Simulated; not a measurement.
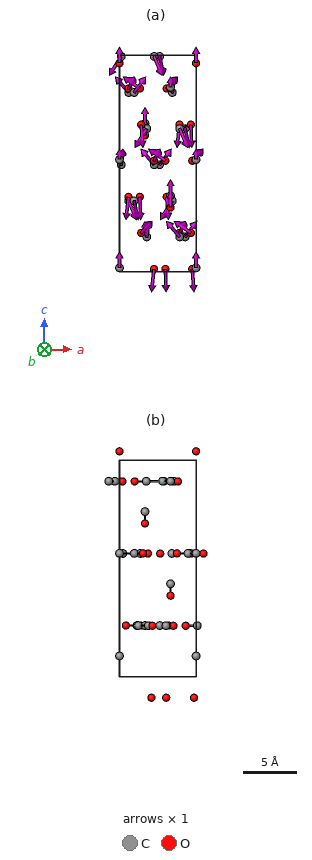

The structure of a defect cell of composition C$_{8}$O$_{7}$ (cell charge +2) before (top) and after (bottom) a relaxation, at one scale. The purple arrows give the displacements, at their true length.

The picture is a ball-and-stick view of the conventional cell (3 times the calculation's cell), seen along the b axis. Lengths and directions refer to the drawn axes.

Case: O vacancy, atoms relaxed.

All numbers below come from DFT PBEsol, scalar-relativistic, plane waves, PAW. (plane-wave cutoff 420 eV; k-point mesh 4 × 4 × 4; occupations gaussian; smearing width 0.05 eV; no spin polarisation; atoms relaxed in a fixed cell; force threshold 0.02 eV/Å; at most 50 steps)

Question: What changed between the two?

Answer: The largest moves, 2.27 Å, are those of O atoms. Largest moves by element: O 2.27 Å, C 2.24 Å. The cell doesn't change. Near-neighbour distances that change, for instance: C–C 3.945 → 1.413 Å, C–C 3.945 → 1.556 Å, C–O 1.133 → 1.209 Å, C–O 1.133 → 1.122 Å. New bonds form: C–C (3.95 → 1.41 Å), C–C (3.95 → 1.56 Å). Over 38 accepted moves (40 points after the start) the energy falls by 14.611 eV per cell of the calculation. Largest force component: 0.24 eV/Å at the start, 0.017 eV/Å at the end. The line search rejected the trial steps at points 1, 29 of the run, counted from 0.

Limits of the set-up: the periodic images lie only 8.4 Å apart, so the values are limited by the cell's size; the cell is charged, on a uniform background, and energies carry no finite-size correction.

Timing: the PBEsol relaxation behind this (15 atoms in its input) took 5.8 min on 4 threads of Arm Neoverse V1, with a peak memory of 0.91 GiB. Launch command: `dft run input.yaml --threads 4 --pin off --max-ram 9216MiB --backend cpu --events-out ev --progress --plain --runs-dir out`. The host was shared with other jobs. The program was a development build.
